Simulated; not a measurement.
**Mo: geometry relaxation**

- system: Mo (1 atom in the cell)
- method: DFT PBE, scalar-relativistic, plane waves, PAW, no spin polarisation

The structure derives from a Materials Project entry.

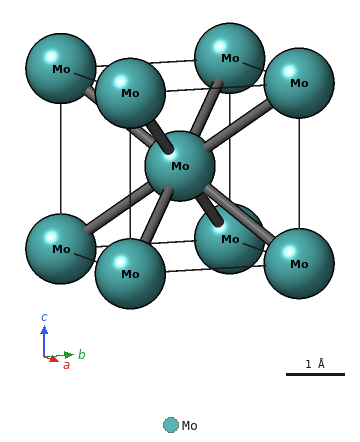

Figure 1. The starting structure (ball-and-stick view of the cell 2 times as large as that of the calculation, set on its symmetry axes, seen slightly off an axis). Near neighbours in the crystal (not all of them lie inside the picture): Mo has 8 Mo at 2.74 Å.

Results in brief

| quantity | value |
| --- | --- |
| outcome | converged |
| space group (tolerance 0.01 Å) | Im-3m (229) |
| electrons treated | 14 |
| free energy | −4956.0214 eV |
| Fermi energy | 20.882 eV |
| gap on the k-point mesh | none (metallic) |
| pressure | −0.04 GPa |
| final volume | 15.79 Å³ |
| largest force (length of the vector) at the end | under 0.001 eV/Å |
| final cell | a = 2.737 Å, b = 2.737 Å, c = 2.737 Å, α = 109.47°, β = 109.47°, γ = 109.47° |
| hardware | 1 thread of Intel Xeon (Sapphire Rapids), 64 GiB of memory available, shared host |
| wall time | 5.8 s |
| peak memory | 0.39 GiB |

Input file
```yaml
crystal:
  lattice:
    - [-1.5838089719, 1.5838089719, 1.5838089719]
    - [1.5838089719, -1.5838089719, 1.5838089719]
    - [1.5838089719, 1.5838089719, -1.5838089719]
  atoms:
    - { symbol: Mo, position: [0.0, 0.0, 0.0] }
basis:
  ecutwfc: 420
kpoints:
  mp_grid: { grid: [18, 18, 18] }
hamiltonian:
  xc: pbe
scf:
  occupations: { method: gaussian, width: 0.1 }
output:
  forces: true
  stress: true
  eigenvalues: true
  write_density: true
  write_potential: true
  elf: true
  volumetric_format: npy
relax:
  adjacent_minimum: "off"
  f_tol: 0.005
  max_steps: 80
  cell: { stress_tol: 0.05 }
```

Run as:
```bash
dft run input.yaml --threads 1 --pin off --max-ram 2560MiB --backend cpu --events-out ev --progress --plain --runs-dir out
```

Output
```
Engine: dft, x86_64-unknown-linux-gnu
Pseudopotentials: kind: paw
Pseudopotential: Mo, paw, valence charge 14, recommended cutoff 420 eV (normal), Mo.paw
Functional definition: PBE
  parameter kappa = 0.804
  parameter beta = 0.06672455060314922
  exchange = pbe_x(kappa = kappa, mu = beta*pi^2/3)
  correlation = pbe_c(beta = beta)
Crystal: 1 atoms, lattice volume = 15.892 Å³
Basis set: ecut = 420 eV, 321 PW (Γ), exchange–correlation on 40×40×40 points (8 copies of the dense FFT grid, shifted against one another)
Bands: 11, of which v1, the nominal top of the filled ones, is band 7 counted from 1 (6 counted from 0)
Symmetry: 48 space group operations
Space group: Im-3m (ITA 229), of the structure as read, at distance tolerance 2.5e-5 Å
k-points: 195 of 5832
Non-local potential: Mo, projectors of the file, l = 0: 3, l = 1: 2, l = 2: 2, l = 3: 1
PAW form: soft (Blöchl's): semilocal exchange-correlation on the pseudo side does not see the compensation charge
PAW one-centre angular grid: Mo, 590 points (default); XC on 64 Gauss nodes
Initial density: superposition of atomic densities (neutral atoms: chi_scale 0, normalization atom), corrected by the library's trained network
Initial wavefunctions: pseudopotential atomic-orbital guess
Functional: x = pbe(κ = 0.804, μ = 0.2195149727645171), c = pbe(β = 0.06672455060314922)
SCF iter   1: F=—  HF=-4956.020817 eV  |F-HF|=—  |Δ(HF+E_count)|=         —  Δρ=2.61e-3  dr2=6.01e-4  ethr=1.77e-3  ⟨swp⟩=5.0  Hψ=12478  notcnv=0
preconditioner: auto → none  [metal: Δε(μ)=0.045 eV  Ē_g=8.192 eV  σ=0.100 eV  W_gap=0.25  n_scr=0 (ndim 8)  ℏωp=22.8 eV  f_vac=0.000  D(μ)=0.56/eV (n_scr^D=0)]
SCF iter   2: F=—  HF=-4956.020772 eV  |F-HF|=—  |Δ(HF+E_count)|=   4.46e-5  Δρ=1.28e-3  dr2=1.03e-4  ethr=4.30e-6  ⟨swp⟩=2.7  Hψ=5001  notcnv=0
SCF iter   3: F=—  HF=-4956.020788 eV  |F-HF|=—  |Δ(HF+E_count)|=   1.56e-5  Δρ=3.00e-4  dr2=9.85e-6  ethr=7.35e-7  ⟨swp⟩=2.0  Hψ=3486  notcnv=0
SCF iter   4: F=—  HF=-4956.020787 eV  |F-HF|=—  |Δ(HF+E_count)|=   1.00e-6  Δρ=5.71e-5  dr2=1.83e-7  ethr=7.03e-8  ⟨swp⟩=2.1  Hψ=2627  notcnv=0
iter 5 did not close the SCF: its close was put off for the readings that it lacked (scf_convergence_deferred on its scf_iter line)
SCF iter   5: F=-4956.020787 eV  HF=-4956.020787 eV  |F-HF|=3.61e-8  |Δ(HF+E_count)|=   8.84e-9  Δρ=2.72e-5  dr2=4.78e-8  ethr=1.31e-9  ⟨swp⟩=2.0  Hψ=3494  notcnv=0
SCF iter   6: F=-4956.020787 eV  HF=-4956.020787 eV  |F-HF|=4.13e-9  |Δ(HF+E_count)|=   1.80e-8  Δρ=9.96e-6  dr2=5.69e-9  ethr=3.42e-10  ⟨swp⟩=4.7  Hψ=10954  notcnv=0
SCF 1 converged in 6 iterations: F = -4956.020787 eV  dr2 = 5.69e-9
  greatest PAW one-centre occupation: 0.998 electrons in one spin orbital (limit 2), on the Mo atom at site 0 (counted from 0), in its partial waves of l = 0
relax step   1: F+E_penalty+E_count = -4956.02078704 eV  Δ(F+E_penalty+E_count) = +0.000e0 eV  max|allowed force component| = 0.000e0 eV/Å  Δτ_max = 0.0000 Å  P = -1.742 GPa  Ω = 15.892 Å³  (6 SCF iters, dr2 threshold 1.00e-7 eV, accepted)
Crystal: 1 atoms, lattice volume = 15.564 Å³
Initial density: handed on by an earlier stage of this run
Initial wavefunctions: those handed on with the density
iter 1 solved again at ethr=6.77e-7 eV; its pass at ethr=3.10e-3 eV (dr2=9.48e-5 eV) is discarded
SCF iter   1: F=—  HF=-4956.018878 eV  |F-HF|=—  |Δ(HF+E_count)|=         —  Δρ=1.19e-3  dr2=8.10e-5  ethr=6.77e-7  ⟨swp⟩=2.2  Hψ=15757  notcnv=0
preconditioner: auto → none  [metal: Δε(μ)=0.010 eV  Ē_g=8.367 eV  σ=0.100 eV  W_gap=0.06  n_scr=0 (ndim 8)  ℏωp=23.1 eV  f_vac=0.000  D(μ)=0.50/eV (n_scr^D=0)]
SCF iter   2: F=—  HF=-4956.018911 eV  |F-HF|=—  |Δ(HF+E_count)|=   3.32e-5  Δρ=6.14e-4  dr2=1.89e-5  ethr=5.79e-7  ⟨swp⟩=1.0  Hψ=2145  notcnv=0
SCF iter   3: F=—  HF=-4956.018925 eV  |F-HF|=—  |Δ(HF+E_count)|=   1.35e-5  Δρ=8.82e-5  dr2=1.15e-6  ethr=1.35e-7  ⟨swp⟩=2.0  Hψ=3271  notcnv=0
SCF iter   4: F=-4956.018924 eV  HF=-4956.018924 eV  |F-HF|=1.13e-9  |Δ(HF+E_count)|=   4.43e-7  Δρ=1.78e-5  dr2=1.43e-8  ethr=7.14e-10  ⟨swp⟩=5.7  Hψ=11831  notcnv=0
SCF 2 converged in 4 iterations: F = -4956.018924 eV  dr2 = 1.43e-8
relax step   2: F+E_penalty+E_count = -4956.01892444 eV  Δ(F+E_penalty+E_count) = +1.863e-3 eV  max|allowed force component| = 0.000e0 eV/Å  Δτ_max = 0.0000 Å  P = +3.758 GPa  Ω = 15.564 Å³  energy of the carried Pulay correction = +9.586e-5 eV  (4 SCF iters, dr2 threshold 1.00e-7 eV, rejected (line search))
Crystal: 1 atoms, lattice volume = 15.786 Å³
iter 1 solved again at ethr=3.42e-7 eV; its pass at ethr=3.10e-3 eV (dr2=4.79e-5 eV) is discarded
SCF iter   1: F=—  HF=-4956.021385 eV  |F-HF|=—  |Δ(HF+E_count)|=         —  Δρ=8.07e-4  dr2=3.78e-5  ethr=3.42e-7  ⟨swp⟩=2.2  Hψ=15632  notcnv=0
preconditioner: auto → none  [metal: Δε(μ)=0.028 eV  Ē_g=8.245 eV  σ=0.100 eV  W_gap=0.16  n_scr=0 (ndim 8)  ℏωp=22.9 eV  f_vac=0.000  D(μ)=0.54/eV (n_scr^D=0)]
SCF iter   2: F=—  HF=-4956.021401 eV  |F-HF|=—  |Δ(HF+E_count)|=   1.59e-5  Δρ=4.17e-4  dr2=8.96e-6  ethr=2.70e-7  ⟨swp⟩=1.0  Hψ=2145  notcnv=0
SCF iter   3: F=—  HF=-4956.021408 eV  |F-HF|=—  |Δ(HF+E_count)|=   6.22e-6  Δρ=6.55e-5  dr2=6.49e-7  ethr=6.40e-8  ⟨swp⟩=2.0  Hψ=3320  notcnv=0
SCF iter   4: F=—  HF=-4956.021407 eV  |F-HF|=—  |Δ(HF+E_count)|=   4.26e-7  Δρ=1.37e-5  dr2=1.03e-8  ethr=4.64e-9  ⟨swp⟩=2.2  Hψ=3244  notcnv=0
SCF iter   5: F=—  HF=-4956.021407 eV  |F-HF|=—  |Δ(HF+E_count)|=  1.05e-10  Δρ=4.31e-6  dr2=2.25e-9  ethr=7.34e-11  ⟨swp⟩=2.0  Hψ=3514  notcnv=0
SCF iter   6: F=—  HF=-4956.021407 eV  |F-HF|=—  |Δ(HF+E_count)|=  9.43e-10  Δρ=8.39e-7  dr2=8.30e-11  ethr=1.61e-11  ⟨swp⟩=2.9  Hψ=3566  notcnv=0
SCF iter   7: F=-4956.021407 eV  HF=-4956.021407 eV  |F-HF|=1.82e-12  |Δ(HF+E_count)|=  3.46e-11  Δρ=7.21e-8  dr2=6.17e-13  ethr=1.00e-12  ⟨swp⟩=5.1  Hψ=7728  notcnv=0
SCF 3 converged in 7 iterations: F = -4956.021407 eV  dr2 = 6.17e-13
relax step   3: F+E_penalty+E_count = -4956.02140711 eV  Δ(F+E_penalty+E_count) = -6.201e-4 eV  max|allowed force component| = 0.000e0 eV/Å  Δτ_max = 0.0000 Å  P = -0.041 GPa  Ω = 15.786 Å³  energy of the carried Pulay correction = +3.058e-5 eV  (7 SCF iters, accepted)
Initial wavefunctions: pseudopotential atomic-orbital guess (no wavefunctions were taken with the density)
iter 1 solved again at ethr=2.25e-8 eV; its pass at ethr=3.10e-3 eV (dr2=3.15e-6 eV) is discarded
SCF iter   1: F=—  HF=-4956.021375 eV  |F-HF|=—  |Δ(HF+E_count)|=         —  Δρ=1.57e-5  dr2=5.46e-9  ethr=2.25e-8  ⟨swp⟩=3.2  Hψ=18929  notcnv=0
preconditioner: auto → none  [metal: Δε(μ)=0.029 eV  Ē_g=8.245 eV  σ=0.100 eV  W_gap=0.16  n_scr=0 (ndim 8)  ℏωp=22.9 eV  f_vac=0.000  D(μ)=0.54/eV (n_scr^D=0)]
SCF iter   2: F=—  HF=-4956.021376 eV  |F-HF|=—  |Δ(HF+E_count)|=   3.59e-7  Δρ=7.70e-6  dr2=1.20e-9  ethr=3.90e-11  ⟨swp⟩=2.3  Hψ=3296  notcnv=0
SCF iter   3: F=—  HF=-4956.021376 eV  |F-HF|=—  |Δ(HF+E_count)|=  8.37e-10  Δρ=5.44e-7  dr2=2.74e-11  ethr=8.58e-12  ⟨swp⟩=2.7  Hψ=3457  notcnv=0
SCF iter   4: F=-4956.021376 eV  HF=-4956.021376 eV  |F-HF|=9.09e-13  |Δ(HF+E_count)|=  1.82e-12  Δρ=2.22e-7  dr2=2.15e-12  ethr=1.00e-12  ⟨swp⟩=5.2  Hψ=8093  notcnv=0
SCF 4 converged in 4 iterations: F = -4956.021376 eV  dr2 = 2.15e-12
relax step   4: F+E_penalty+E_count = -4956.02137569 eV  Δ(F+E_penalty+E_count) = +3.142e-5 eV  max|allowed force component| = 0.000e0 eV/Å  Δτ_max = 0.0000 Å  P = -0.040 GPa  Ω = 15.786 Å³  stress off target by 4.01e-2 GPa  SCF on the basis re-selected at this cell (its energy is not comparable with the rows above)  (4 SCF iters)
```

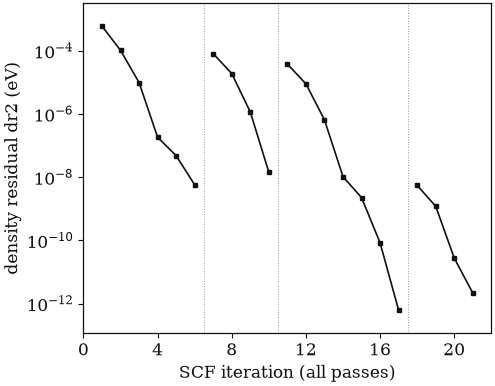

Figure 2. Convergence of the self-consistent field: density residual dr2 against the SCF iteration. The dotted lines part the SCF passes of the relaxation: geometry steps, rejected trials and re-solves on a re-selected basis. The passes take 6, 4, 7 and 4 iterations.

```
basis re-selected at this cell: Δ(F+E_penalty+E_count) = +3.142e-5 eV, ΔP = +0.001 GPa vs the last step (what re-selecting the basis moved, of the pressure what is left beyond the Pulay correction that the steps carried, after the strain that the cell walked since its last selection, with what the two solves' SCF thresholds leave and, on support functions, any second-order correction that the steps lacked; it is no measure of the basis error at this ecutwfc). This SCF's stress stands 4.01e-2 GPa from its target on what of the cell is left free (relax.cell.stress_tol is 5.00e-2 GPa) and its largest allowed force component is 0.00e0 eV/Å (relax.f_tol is 5.00e-3 eV/Å): within both
SCF converged after 4 iterations
Free energy (F): -4956.021376 eV
Harris-Foulkes:  -4956.021376 eV  (|F-HF|=9.09e-13)
Internal energy: -4956.018693 eV  (E = F + TS)
E sigma→0 (E₀):  -4956.020034 eV
Entropy (-TS):   -0.002682 eV (-2.682 meV/atom)
Fermi energy:    20.882081 eV
--- Per-component energies (eV) ---
  E_band       = -58.084427
  E_kinetic    = 440.615326
  E_local      = -790.885021  (includes V_loc(G=0)·N_el)
  E_nonlocal   = 142.546020
  E_hartree    = 261.238661
  E_xc         = -183.490501
  E_vxc        = -229.011066  (∫ρ·V_xc dr)
  E_paw        = -3201.175708  (= ΣΔE_a)
  E_vpaw       = -143.827071  (= ΣTr[D̂ρ^β])
  E_aug_tail   = 0.000042  (compensation charges beyond the density's cutoff)
  E_ewald      = -1624.867511
  E_smearing   = -0.002682  (= −TS)
  E_closure    = 0.000000  (closes the sum)
  Σ components = -4956.021376   (vs F -4956.021376, Δ=0.00e0)
--- Forces (eV/Å), atoms counted from 1 ---
  atom   1  Mo     0.00000000    -0.00000000    -0.00000000
  max |Σ_I F_I| component: 6.37e-32 eV/Å
--- Stress (GPa, compression-positive) ---
       -0.040103       0.000000       0.000000
       -0.000000      -0.040103       0.000000
        0.000000      -0.000000      -0.040103
  P = ⅓ Tr σ = -0.0401 GPa (-0.401 kbar)
--- Band table (eV; the first three rows and the last of 195) ---
  k-point 0: bands = ["-40.4169", "-13.6989", "-13.6989", "-13.6989", "13.6698", "19.5191", "19.5191", "19.5191", "22.5058", "22.5058", "35.5448"]
  k-point 1: bands = ["-40.4094", "-13.7427", "-13.7124", "-13.6992", "13.8053", "19.4430", "19.5073", "19.6458", "22.3925", "22.5079", "35.6453"]
  k-point 2: bands = ["-40.3878", "-13.8678", "-13.7512", "-13.7001", "14.1924", "19.2312", "19.4543", "20.0206", "22.1421", "22.5191", "35.8857"]
  k-point 194: bands = ["-39.9839", "-14.6352", "-14.6352", "-14.6352", "15.5054", "15.5054", "24.7843", "24.7843", "24.7843", "29.8391", "29.8391"]
--- Relaxed structure (3 steps of the walk, 2 accepted, 1 SCFs on fresh bases) ---
  F+E_penalty+E_count = -4956.02137569 eV   max|allowed force component| = 0.000e0 eV/Å   (the final SCF, on the basis selected at the relaxed cell)
  cell:  # Å, volume = 15.7863 Å³
    - [-1.580301092073732, 1.580301092073732, 1.580301092073732]
    - [1.580301092073732, -1.580301092073732, 1.580301092073732]
    - [1.580301092073732, 1.580301092073732, -1.580301092073732]
  atoms:
    - { symbol: Mo, position: [0.0, 0.0, 0.0] }
```

Trajectory as extended XYZ (Å, eV, eV/Å), 4 frames, from step=1 to step=4
```
1
Lattice="-1.5838 1.5838 1.5838 1.5838 -1.5838 1.5838 1.5838 1.5838 -1.5838" Properties=species:S:1:pos:R:3:forces:R:3 step=1 energy=-4956.02079 pressure_GPa=-1.74
Mo    0.0000    0.0000    0.0000    0.0000   0.0000   0.0000
1
Lattice="-1.5728 1.5728 1.5728 1.5728 -1.5728 1.5728 1.5728 1.5728 -1.5728" Properties=species:S:1:pos:R:3:forces:R:3 step=2 energy=-4956.01892 pressure_GPa=3.76 accepted=F
Mo    0.0000    0.0000    0.0000    0.0000   0.0000   0.0000
1
Lattice="-1.5803 1.5803 1.5803 1.5803 -1.5803 1.5803 1.5803 1.5803 -1.5803" Properties=species:S:1:pos:R:3:forces:R:3 step=3 energy=-4956.02141 pressure_GPa=-0.04
Mo    0.0000    0.0000    0.0000    0.0000   0.0000   0.0000
1
Lattice="-1.5803 1.5803 1.5803 1.5803 -1.5803 1.5803 1.5803 1.5803 -1.5803" Properties=species:S:1:pos:R:3:forces:R:3 step=4 energy=-4956.02138 pressure_GPa=-0.04
Mo    0.0000    0.0000    0.0000    0.0000   0.0000   0.0000
```

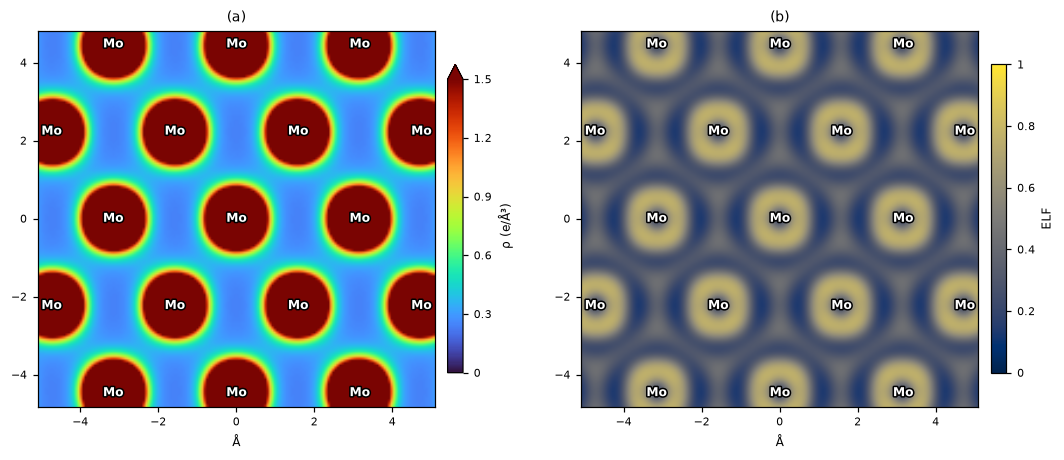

Figure 3. (a) valence electron density; (b) ELF on the (11̄0) plane of the conventional cell. The section cuts through Mo sites. Mo–Mo (2.74 Å): the density is about 0.37 e/Å³ at the midpoint; the ELF is about 0.30 at the midpoint; no localised pair between them. Away from the nuclei the density in this plane falls to 0.24 e/Å³ at its lowest. The strong features right at Mo lie inside the PAW spheres (semicore, d or f shells) and say nothing about bonding. The plotted fields are those of the smooth pseudo-waves, so they aren't physical inside the PAW spheres.

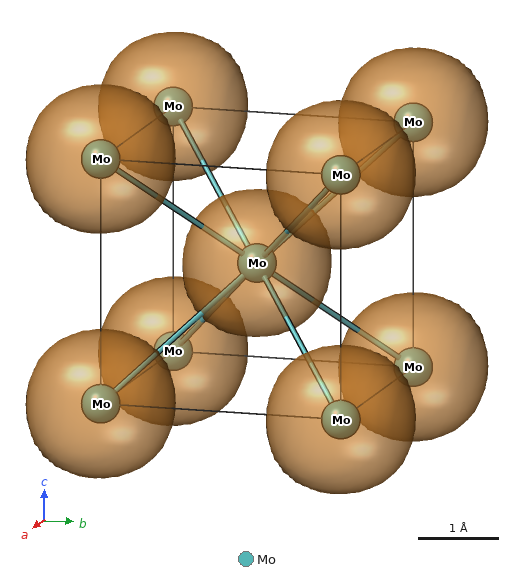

Figure 4. Isosurface of the valence charge density (pseudo) at 0.8 e/Å³ (orange), seen slightly off an axis. Sticks mark near contacts. The outline is the cell set on symmetry axes. At this value the density breaks into separate islands; it holds about 70 % of the electrons treated as valence (semicore included). It is pinched off along the Mo–Mo (2.74 Å) contacts. On the grid the lowest density along these lines, outside the cores, is 0.37 e/Å³ (Mo–Mo, 2.74 Å).
